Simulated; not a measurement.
System: MgO, space group P6_3/mmc (No. 194), 4 atoms in the cell.

Space group P6_3/mmc (No. 194). a = 3.494 Å, b = 3.494 Å, c = 4.194 Å, α = 90.00°, β = 90.00°, γ = 120.00°
| atom | site | symmetry | x | y | z |
| --- | --- | --- | --- | --- | --- |
| Mg | 2c | -6m2 | 0.6667 | 0.3333 | 0.7500 |
| O | 2d | -6m2 | 0.6667 | 0.3333 | 0.2500 |

Level of theory: DFT PBEsol, scalar-relativistic, plane waves, PAW, no spin polarisation, 6×6×6 k mesh, 420 eV cutoff.

What does rigid-band transport give for the Seebeck coefficient?

At 300 K and 10¹⁹ cm⁻³ the Seebeck coefficient is 326 μV/K for holes and −173 μV/K for electrons; the larger size for holes shows the larger density-of-states mass of the valence band. At 300 K it goes from 522 to 53 μV/K for holes and from −359 to −12 μV/K for electrons between 10¹⁸ cm⁻³ and 10²¹ cm⁻³, so its size falls as carriers are added. At 10¹⁹ cm⁻³ the hole value goes from 326 to 546 μV/K on heating to 900 K. The largest power factor over τ is for p type at 10²¹ cm⁻³ and 900 K, about 6.1 × 10¹¹ W m⁻¹ K⁻² s⁻¹.

The bands are interpolated from a finite k mesh, so the values are approximate.

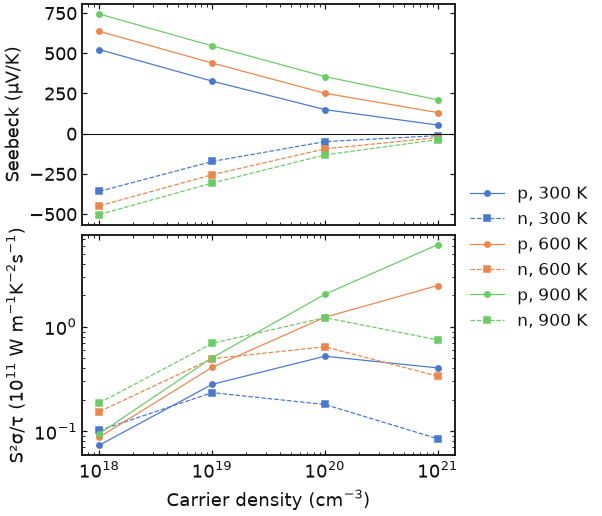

Seebeck coefficient and power factor over the relaxation time against doping (rigid bands, constant relaxation time, mean of three directions).

Cost: the run behind this (4 atoms in its input, 2 SCF iterations) took 3.3 min of wall time on one thread of Arm Neoverse V1, with a peak memory of 0.92 GiB. Launch command: `dft run input.yaml --threads 1 --pin off --max-ram 3072MiB --backend cpu --events-out ev --progress --plain --runs-dir out`. The host was shared with other jobs. The program was a development build.
